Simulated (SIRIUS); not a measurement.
System: Ge (space group P6_3/mmc).

Computed with SIRIUS 7.12.0: all-electron LAPW DFT, no spin polarisation; energies at scaled volumes of the given cell, shape and fractions fixed, counted from the fit's minimum, third-order Birch-Murnaghan fit. All runs: no spin polarisation.

```json
{"setting": "k mesh", "value": "8×8×4"}
{"setting": "occupations", "value": "Fermi–Dirac"}
{"setting": "smearing width", "value": "0.05 eV"}
{"setting": "potentials", "value": "all electron FP LAPW"}
```

Describe the result: the energy against volume, with one curve for each functional. The cases: PBEsol; LDA.

The fitted equilibrium volumes, smallest first, are LDA 22.165, PBEsol 22.791 Å³/atom. The fitted bulk moduli, smallest first, are PBEsol 65.3, LDA 71.0 GPa.

PBEsol:
```tsv
volume (Å³/atom)	energy (meV/atom)
21.46	18.32
21.92	7.44
22.38	1.64
22.83	0.03
23.29	2.07
23.75	7.38
```

LDA:
```tsv
volume (Å³/atom)	energy (meV/atom)
21.46	5.26
21.92	0.51
22.38	0.47
22.83	4.29
23.29	11.58
23.75	21.91
24.20	35.37
```

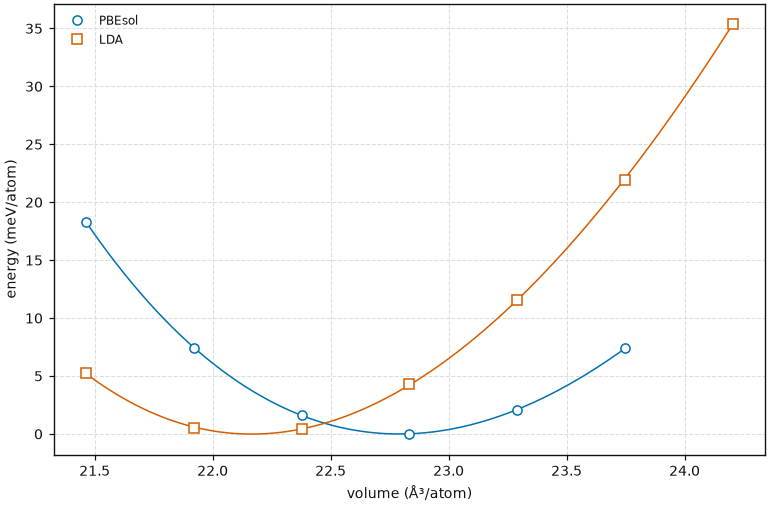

Keep in mind: the atomic fractions, and in a volume scan the shape, are frozen while scaling, which makes layered, chain and framework solids too stiff.

Wall-clock times with 4 atoms in the input: LDA equation of state, 30 min on one thread of Arm Neoverse V1; PBEsol equation of state, 39 min on one thread of Intel Xeon at 2.5 GHz (Skylake/Cascade Lake). The times give a sense of scale, and aren't a controlled comparison. The hosts were shared with other jobs, which can slow a run.
